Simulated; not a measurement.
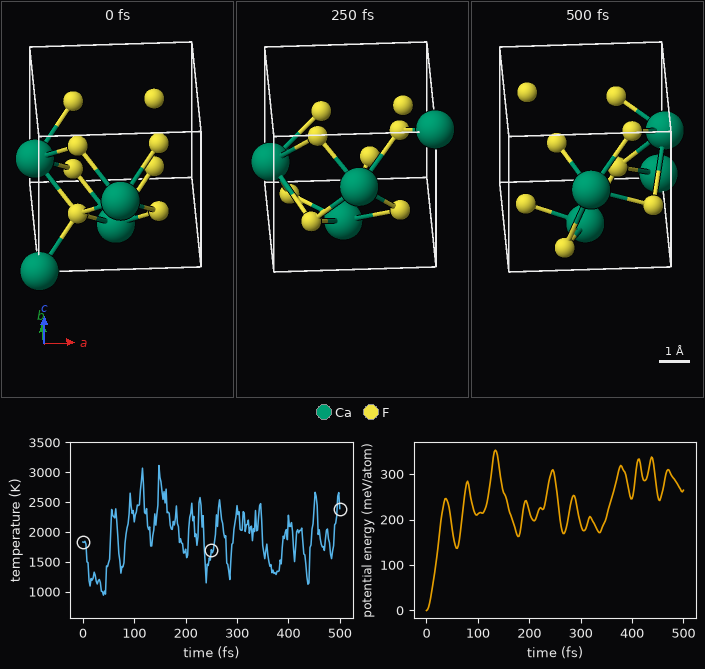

First-principles dynamics of a 12-atom cell of CaF2 (set up in Fm-3m), 500 fs long. The cell was cut from the crystal with space group Fm-3m. Frames and the history of the run. Style: ball-and-stick. Shown: the simulation cell, from a free direction. Atoms that leave the cell re-enter on the other side. Bonds to atoms that aren't drawn are left out.

All numbers below come from DFT PBEsol, scalar-relativistic, plane waves, PAW. Settings: plane-wave cutoff 420 eV; k-point mesh 2 × 2 × 2; Fermi-Dirac smearing 0.17 eV; Langevin thermostat (NVT); set temperature 2000 K; time step 2 fs; friction 0.02 per fs.

What do the frames and curves show?

The mean temperature in the second half is 1910 K (standard deviation 351 K). The potential energy still changes at the end, so equilibrium isn't shown. The potential energy in the second half lies on average 252 meV per atom above the first frame. Root-mean-square distances from the starting positions over the second half, with the common drift of all atoms taken out: F 0.82 Å, Ca 0.43 Å. Against the typical shortest distance between atoms in the first frame, about 2.4 Å these are large excursions, but over 500 fs one can't yet tell strong vibration from the start of diffusion.

The run took 13 min on 1 thread of AMD EPYC 7R43 64-Core Processor (Zen 3) (shared host), peak memory 0.57 GiB.

PAW datasets: the set soft_1.
